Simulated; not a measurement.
## ZrCrF$_{6}$ (Fm-3m): the states at the Fermi level

Input

```yaml
crystal:
  lattice:
    - [0.0, 4.158821, 4.158821]
    - [4.158821, 0.0, 4.158821]
    - [4.158821, 4.158821, 0.0]
  atoms:
    - { symbol: Zr, position: [0.5, 0.5, 0.5] }
    - { symbol: Cr, position: [0.0, 0.0, 0.0], spin: 3.0 }
    - { symbol: F, position: [0.745651, 0.254349, 0.745651] }
    - { symbol: F, position: [0.254349, 0.254349, 0.745651] }
    - { symbol: F, position: [0.254349, 0.745651, 0.254349] }
    - { symbol: F, position: [0.254349, 0.745651, 0.745651] }
    - { symbol: F, position: [0.745651, 0.254349, 0.254349] }
    - { symbol: F, position: [0.745651, 0.745651, 0.254349] }
basis:
  ecutwfc: 420
kpoints:
  mp_grid: { grid: [8, 8, 8] }
hamiltonian:
  xc: pbe
  pseudopotentials: { kind: paw }
scf:
  occupations: { method: gaussian, width: 0.05 }
output:
  forces: true
  eigenvalues: true
  eigenstates:
    nscf_kmesh: { grid: [22, 22, 22] }
    top_band: c6
    de_dk: true
    localisation: true
  stress: true
  populations: true
checkpoint:
  write: ck
  compress: false
  write_wavefunctions: false
  write_every: 100000
magnetization:
  spin_polarized: true
```

Run with:

```sh
dft run input.yaml --threads 2 --pin off --max-ram 5120MiB --backend cpu --events-out ev --progress --plain --runs-dir out
```

The calculation used an electronic-structure code, DFT PBE, scalar-relativistic, plane waves, PAW; levels and slopes on a dense k mesh at the converged density. Collinear spin polarisation. k mesh for the levels: 22×22×22. Cell and positions as given, without relaxation. The cell comes from a database of computed structures, not from a measurement.

### 1. The sheets

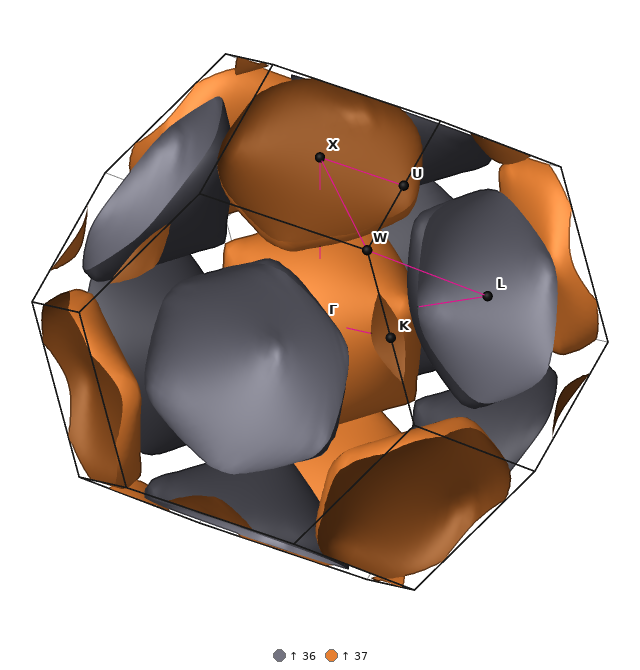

Computed Fermi surface of this crystal. Each colour is one band. The brighter face of a sheet looks towards empty states.

Summarise the topology of this Fermi surface.

Answer. Two bands cross the Fermi level; this is a three-dimensional metal.

Spin-up band 36: four hole pockets centred at L (each 4.5 % of the zone).
Spin-up band 37: one electron pocket centred at Γ (7.1 % of the zone) and three electron pockets centred at X (each 3.7 % of the zone).
A pocket cut by a face of the zone is counted once with the part on the opposite face.
The shape of the surface of spin-up band 37 changes its kind within 0.03 eV of this level, so small parts may appear, vanish, join or separate.

### 2. Cuts and bands

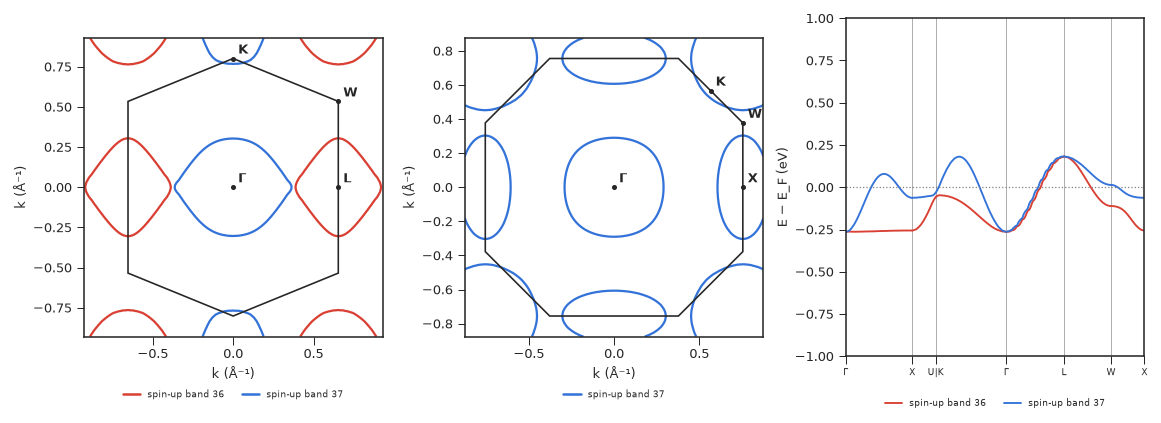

This crystal: cuts through the Fermi surface in the plane through Γ, L and W and the plane through Γ, X and W, and the bands that cross the Fermi level.

For each band, read its level at the labelled points (eV from the Fermi level).

Answer.
| band | Γ | X | L |
| --- | --- | --- | --- |
| spin-up band 36 | −0.26 | −0.26 | +0.18 |
| spin-up band 37 | −0.26 | −0.06 | +0.18 |

Negative values are filled states.

### 3. Weight on the atoms

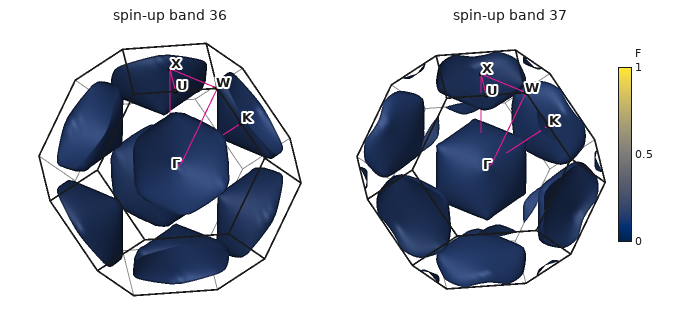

Fermi surface of this crystal, coloured by the weight of the states on F (Voronoi cells).

How much F character do the sheets have, and what else?

Answer. Spin-up band 36 and spin-up band 37: Cr (83 %) and F (15 %).

### 4. Speeds

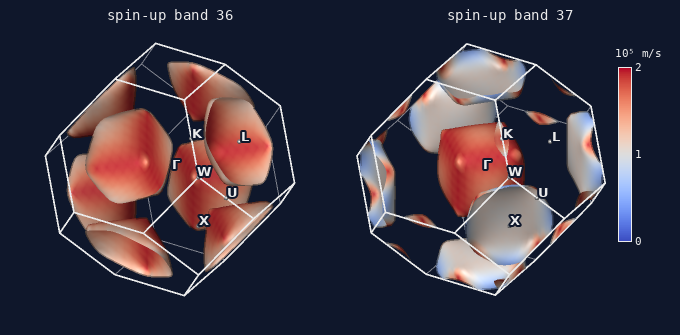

Fermi surface of this crystal, coloured by the Fermi speed.

How fast are the electrons on each sheet?

Answer. Spin-up band 36: 1.2 to 1.9 × 10⁵ m/s over most of the sheet, 1.6 × 10⁵ m/s on average over states. Spin-up band 37: 0.68 to 1.9 × 10⁵ m/s over most of the sheet, 1.2 × 10⁵ m/s on average over states.

Which of these bands adds most to the density of states at the Fermi level?

Answer. Spin-up band 37, with 2.8 of 4.9 states/eV per cell.

No Hubbard term was used, so a compound that is really a magnetic or Mott insulator can come out metallic. The run ends with a net moment of 4.0 μB a cell, the order reached from its starting moments, not necessarily the lowest. Spin-orbit coupling is left out; with Zr it can split, shift or remove sheets. Necks and pockets thinner than about two mesh steps aren't resolved, so separate pockets may in truth be joined.

The run (self-consistency and the dense mesh) took 98 s on 2 threads of Arm Neoverse V2, with other jobs on the host, peak memory 1.7 GiB.
